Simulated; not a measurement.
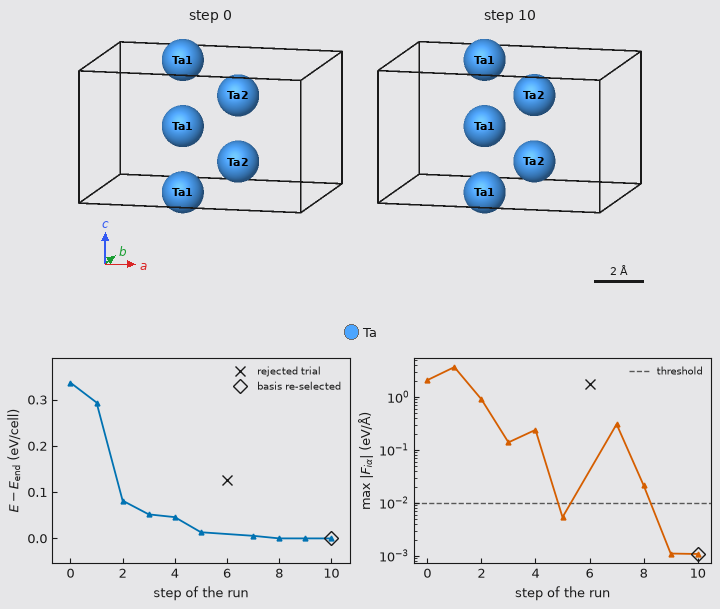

First and last geometry of a relaxation of a wire of composition Ta, with the history of the run. The picture is a spheres-only view of the 2 repeat of the cell, with the vacuum cut short, seen slightly off an axis.

Case: strip chain of atoms.

The calculation used DFT PBE, scalar-relativistic, plane waves, PAW. Set-up: plane-wave cutoff 420 eV; k-point mesh 1 × 1 × 23; occupations gaussian; smearing width 0.05 eV; collinear spin; cell relaxed at fixed a, b, alpha, beta, gamma; force threshold 0.01 eV/Å; at most 45 steps.

Q: What do the curves and the structures tell?

A: It converged. Over 8 accepted moves (10 points after the start) the energy falls by 0.337 eV per cell of the calculation. Largest force component: 2.1 eV/Å at the start, 0.0011 eV/Å at the end. The line search rejected the trial step at point 6 of the run, counted from 0. At 1 point the geometry stayed and the basis and grid were re-selected for the new cell (energy shift of less than 0.05 meV per cell of the calculation at most each time). The largest moves relative to the structure's centre, 0.12 Å, are those of Ta1 and Ta2. Along the periodic axis the drawn cell goes c 5.484 → 5.494 Å (+0.2 %). Near-neighbour distances that change, for instance: Ta1–Ta2 2.702 → 2.503 Å, Ta1–Ta1 2.742 → 2.747 Å. Among the angles between lasting bonds that change: Ta2–Ta1–Ta2 61.0° → 66.6°, Ta1–Ta1–Ta2 120.5° → 123.3°, Ta1–Ta1–Ta2 59.5° → 56.7°. The program noted that the starting moments weren't kept.

Limits of the set-up: the k-point mesh may be coarse for a cell with partly filled bands.

Timing: the PBE cell relaxation behind this (2 atoms in its input) needed 1.9 min on 2 threads of AMD EPYC 7R43 (Zen 3), with a peak memory of 0.62 GiB. Command: `dft run input.yaml --threads 2 --pin off --max-ram 5120MiB --backend cpu --events-out ev --progress --plain --runs-dir out`. The host was shared, so the time is rough. The program was a development build.
